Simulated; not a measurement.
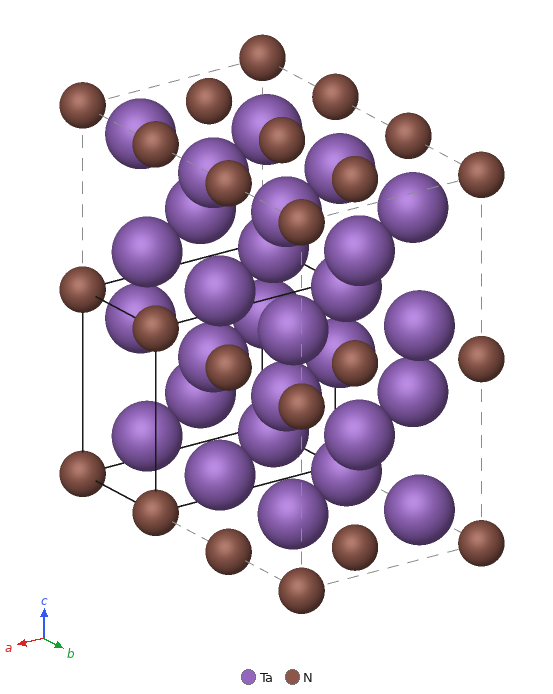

Spheres-only drawing of the structure, looking from a general direction. The picture spans 1×3×2 cells, one conventional unit cell being drawn with solid lines. Cell: a = 5.332 Å, b = 3.079 Å, c = 4.823 Å, α = 90.00°, β = 90.00°, γ = 90.00°.

The solid is Ta$_{2}$N. It is base-centred monoclinic, space group Cm (No. 8). It has 6 atoms to the cell (4 Ta, 2 N).

It derives from a structure listed in the Materials Project. The cell was then strained or its atoms displaced on purpose. It was the input of a calculation with the program.

At this level of theory the run's own cell isn't at rest (force components up to 1.3 eV/Å), so its distances can differ from those at equilibrium, the more so the softer the solid.

The PBEsol single point behind this (3 atoms in its input) took 69 s of wall time on one thread of Intel Xeon Platinum 8259CL (Skylake/Cascade Lake), with a peak memory of 0.94 GiB. The host was shared, so the time is rough. The program was a development build.
